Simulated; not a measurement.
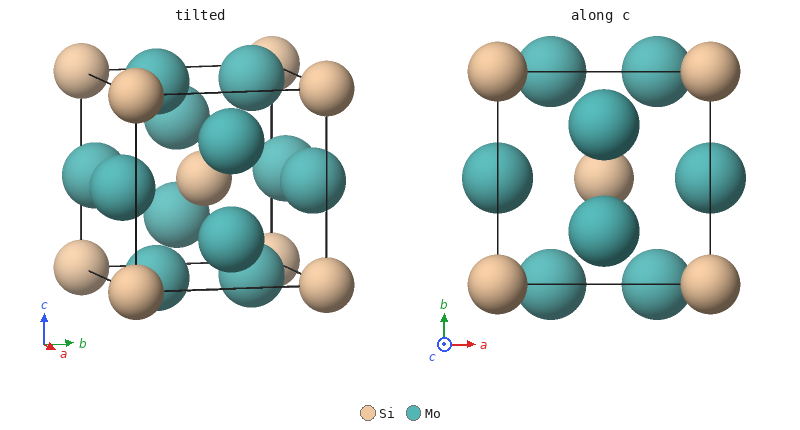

This spheres-only model is shown slightly off an axis and along the c axis. The simulation cell is outlined; an atom on or near a face, edge or corner is repeated at each equivalent position.

This input was run:
```yaml
crystal:
  lattice:
    - [4.8615851671, 0.0, 0.0]
    - [0.0, 4.8615851671, 0.0]
    - [0.0, 0.0, 4.8615851671]
  atoms:
    - { symbol: Si, position: [0.0, 0.0, 0.0] }
    - { symbol: Si, position: [0.5, 0.5, 0.5] }
    - { symbol: Mo, position: [0.0, 0.5, 0.25] }
    - { symbol: Mo, position: [0.25, 0.0, 0.5] }
    - { symbol: Mo, position: [0.0, 0.5, 0.75] }
    - { symbol: Mo, position: [0.75, 0.0, 0.5] }
    - { symbol: Mo, position: [0.5, 0.25, 0.0] }
    - { symbol: Mo, position: [0.5, 0.75, 0.0] }
basis:
  ecutwfc: 420
kpoints:
  mp_grid: { grid: [7, 7, 7] }
hamiltonian:
  xc: pbesol
scf:
  occupations: { method: gaussian, width: 0.1 }
output:
  forces: true
  stress: true
  eigenvalues: true
```
Run as:
```sh
dft run input.yaml --threads 2 --pin off --max-ram 5120MiB --backend cpu --events-out ev --progress --plain --runs-dir out
```

Theory: DFT PBEsol, scalar-relativistic, plane waves, PAW. Numerical settings: a cutoff energy of 420 eV, 7×7×7 k-mesh, Gaussian smearing of 0.1 eV, no spin polarisation.

> Metal or not?

No gap: in this calculation bands cross the Fermi level.

> Under what pressure is the structure?

The computed pressure is -0.3 GPa (stretched: it would shrink).

Its origin is a structure based on an entry of the Crystallography Open Database. Earlier steps of the study, as a rule a relaxation of our own, may have changed the cell and positions, so they can lie some per cent off the listed ones. It went into a calculation with the program.

Run time: a run of the PBEsol single point behind this (8 atoms in its input) took 2.1 s of wall time on 2 threads of Intel Xeon 6975P-C (Granite Rapids), with a peak memory of 0.49 GiB. The host was shared, and the program was a development build.
